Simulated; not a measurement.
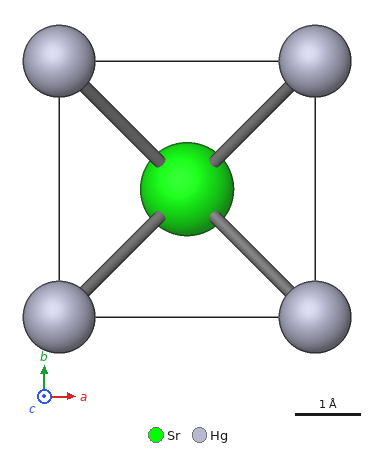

This is the input geometry for a relaxation of solid SrHg (a generated structure, set up in Pm-3m). A ball-and-stick model of the cell of the calculation, seen along the c axis.

Case: Cd → Hg on all its sites, cell and atoms relaxed.

All numbers below come from an electronic-structure code, DFT r2SCAN, scalar-relativistic, plane waves, PAW.

Input
```yaml
crystal:
  lattice:
    - [3.9439856613, 0.0, 0.0]
    - [0.0, 3.9439856613, 0.0]
    - [0.0, 0.0, 3.9439856613]
  atoms:
    - { symbol: Sr, position: [0.5, 0.5, 0.5] }
    - { symbol: Hg, position: [0.0, 0.0, 0.0] }
basis:
  ecutwfc: 500
kpoints:
  mp_grid: { grid: [10, 10, 10] }
hamiltonian:
  xc: r2scan
scf:
  occupations: { method: gaussian, width: 0.1 }
output:
  forces: true
  stress: true
  eigenvalues: true
relax:
  adjacent_minimum: "off"
  f_tol: 0.01
  max_steps: 60
  cell: { stress_tol: 0.1 }
```

Command:
```bash
dft run input.yaml --threads 1 --pin off --max-ram 2560MiB --backend cpu --events-out ev --progress --plain --runs-dir out
```

**Where does the relaxation end?**

The atoms keep their places relative to the cell (all moves are under 0.005 Å). The drawn cell changes as follows: a = b = c 3.944 → 3.972 Å (+0.7 %); the volume changes by +2.1 %. Near-neighbour distances that change, for instance: Sr1–Hg2 3.416 → 3.440 Å. The space group stays Pm-3m (No. 221). After 2 accepted moves (3 points after the start) the energy has fallen by 1.5 meV per atom. All forces vanish by symmetry, so only the cell relaxes. The pressure goes from 0.73 to 0.01 GPa. The SCF was repeated once at an unchanged geometry on a basis and grid sized afresh for the cell, which shifted the energy by 0.2 meV per atom at most.

The r2SCAN cell relaxation behind this (2 atoms in its input) needed 28 s of wall time on one thread of Arm Neoverse V2, with a peak memory of 0.49 GiB. The host was shared, so the time is rough. The program was a development build.
